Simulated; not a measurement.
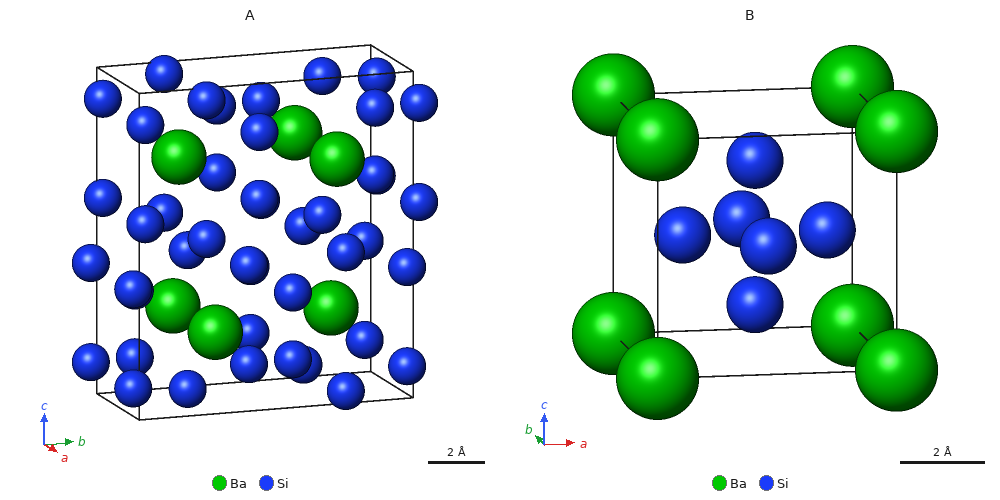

Two structures of BaSi6, each relaxed to rest (conventional cells in solid outline, small ones repeated, not to one scale). Method: DFT PBE, scalar-relativistic, plane waves, PAW, without spin polarisation.

**What are the two structures?**

A: 28 atoms a cell on a base-centred orthorhombic lattice, Cmcm. B: 7 atoms a cell on a primitive cubic lattice, Pm-3m.

**Which polymorph is favoured?**

A is lower, by 596 meV/atom at this level of theory (energies at zero smearing). Volumes: A 20.1, B 28.1 Å³/atom.

One or both may be structure types tried for this composition rather than known phases.

Of two timed runs behind this (PBE cell relaxation), the shorter needed 1.9 min of wall time and the longer 11 min, on one thread of Intel Xeon Platinum 8259CL (Skylake/Cascade Lake). Shared hosts; development build.
